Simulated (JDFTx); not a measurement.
## A series of single points on W

System: W (Im-3m, 1 atom in the cell).
Method: Kohn-Sham DFT of a periodic cell, PBE, PseudoDojo-SR-PBE-0.5-standard, no spin polarisation (JDFTx 1.7.0 (patched build)).

The 7 runs differ only in the geometry, by an even scaling of the cell at fixed fractional positions. The structure derives from an entry of the Crystallography Open Database.

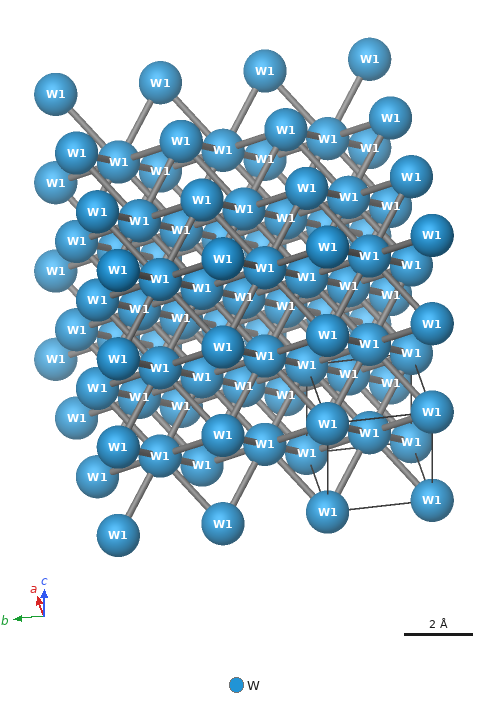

Figure 1. The structure of run 4 (ball-and-stick view of the cell 2 times as large as that of the calculation, set on its symmetry axes, repeated 3 × 3 × 3, seen at an oblique angle; atoms are numbered from 1 in the order of the input).

### Input of run 4
```
lattice \
   -2.9901986847     2.9901986847     2.9901986847 \
    2.9901986847    -2.9901986847     2.9901986847 \
    2.9901986847     2.9901986847    -2.9901986847
coords-type Lattice
ion W      0.0000000000     0.0000000000     0.0000000000 1

ion-species pseudo/W.upf
elec-cutoff 37
elec-ex-corr gga-PBE
kpoint-folding 12 12 12
elec-smearing Fermi 0.0018374661
elec-n-bands 13
electronic-SCF nIterations 100 energyDiffThreshold 1e-08
electronic-minimize nIterations 30 energyDiffThreshold 1e-7
forces-output-coords Cartesian

dump-name run.$VAR
dump End Ecomponents EigStats BandEigs Kpoints Forces Stress
```

Command:
```bash
jdftx -c 1 -i W.in -o W.out
```

Run 2 differs from it as follows:
```diff
-   -2.9901986847     2.9901986847     2.9901986847 \
-    2.9901986847    -2.9901986847     2.9901986847 \
-    2.9901986847     2.9901986847    -2.9901986847
+   -2.9497856403     2.9497856403     2.9497856403 \
+    2.9497856403    -2.9497856403     2.9497856403 \
+    2.9497856403     2.9497856403    -2.9497856403
```

### Results, with one run withheld

| run | volume per atom (Å³) | free energy per atom, from the lowest run given (meV) | pressure (GPa) |
| --- | --- | --- | --- |
| 1 | 14.897 | 104.81 | 28.40 |
| 2 | 15.214 | ? | ? |
| 3 | 15.531 | 24.12 | 12.71 |
| 4 | 15.848 | 5.65 | 5.92 |
| 5 | 16.165 | 0.00 | −0.26 |
| 6 | 16.482 | 6.02 | −5.88 |
| 7 | 16.798 | 22.64 | −10.99 |

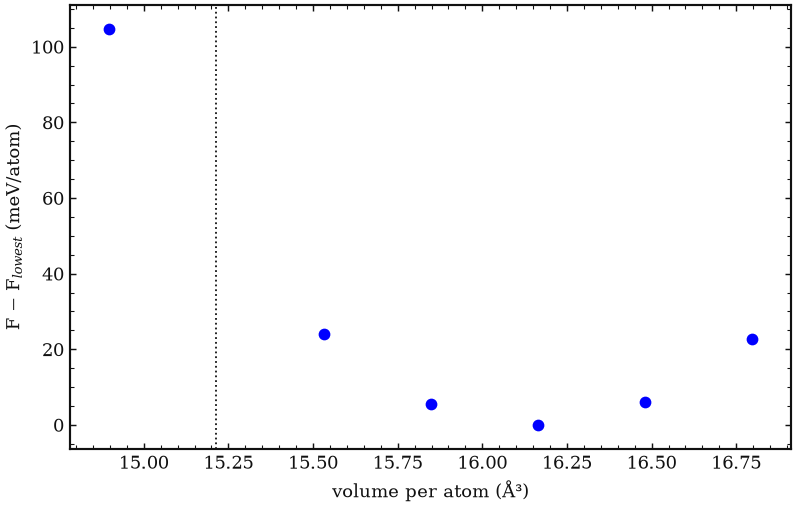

Figure 2. Free energy per atom of the runs given; the dotted line marks run 2.

Fit the runs given and predict run 2.

A cubic polynomial in V^(−2/3) (the Birch–Murnaghan form), fitted to the 6 runs given, misses them by at most 0.01 meV per atom. With x = V^(−2/3) − 0.15793 Å⁻², it reads F = 2.9142 + 4039 x + 1.3928e+06 x² − 1.0053e+06 x³ (meV per atom). At run 2 it gives 56.71 meV per atom, and the run itself gives 56.71. The slope of the fit gives a pressure −dF/dV of 20.26 GPa there, and the run prints 20.19 GPa. The two needn't agree exactly: the fit is approximate, and the printed stress carries an error of its own. The fit has its minimum at 16.155 Å³ per atom, where V d²F/dV² gives 302 GPa: the bulk modulus at this level, since symmetry fixes the shape and the positions.

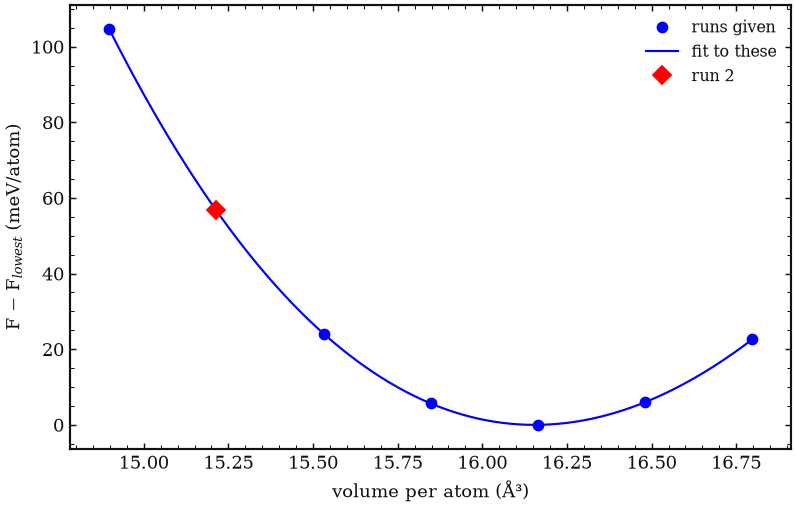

Figure 3. The fit and the withheld run.

### Some lines of the output (run 2)
```
[...]
unit cell volume = 102.667
     Etot =      -69.0225166382620898
        F =      -69.0227069395524211
	HOMO-LUMO gap: +0.001607
	Optical gap  : +0.021840 at state 59 ( [ +0.250000 +0.333333 -0.333333 ] spin 0 )
```

Notes: Spin–orbit coupling is left out, which matters for W.

Run times: 7 timed runs behind this (PBE equation of state) took 29 to 32 s of wall time each (median 30 s), on one thread of Arm Neoverse V1. The hosts were shared with other jobs, which can slow a run.
